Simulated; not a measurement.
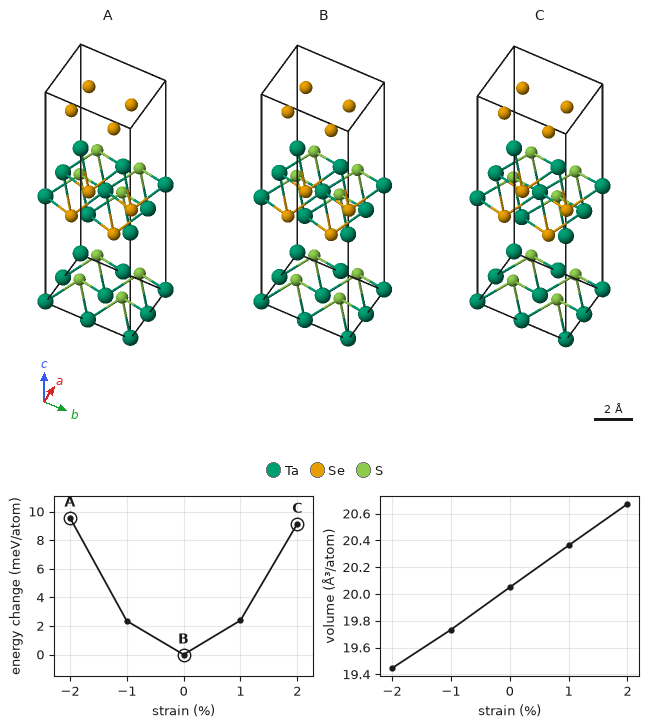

Members of a series of calculations on crystalline TaSeS (set up in P3m1), marked on the first curve. Style: ball-and-stick. Shown: the cell of the calculation, repeated to show the pattern, from a free direction.

The calculation used DFT PBEsol, scalar-relativistic, plane waves, PAW. Set-up: plane-wave cutoff 420 eV; k-point mesh 15 × 15 × 8; occupations gaussian; smearing width 0.1 eV; no spin polarisation.

Which kind of strain is it, and how does the structure respond?

Biaxial strain in the a–b plane, c and atoms relaxed. A (strain −2.0 %): energy change 9.6 meV/atom, volume 19.45 Å³ per atom. B (strain 0.0 %): energy change 0.0 meV/atom, volume 20.05 Å³ per atom. C (strain 2.0 %): energy change 9.1 meV/atom, volume 20.67 Å³ per atom. The rest compares A with C. The drawn cell changes as follows: a = b 6.615 → 6.885 Å (+4.1 %), c 12.315 → 12.085 Å (−1.9 %); the volume changes by +6.3 %. Some distances before and after: S–Ta 2.448 → 2.471 Å, Se–Ta 2.574 → 2.595 Å.

Wall time of the runs with 3 atoms in the input, where recorded: PBEsol single point, 25 s; PBEsol cell relaxation (4 runs), 3 to 4.1 min each. They ran on one thread (processor not recorded). The times give a sense of scale, and aren't a controlled comparison. The program was a development build.
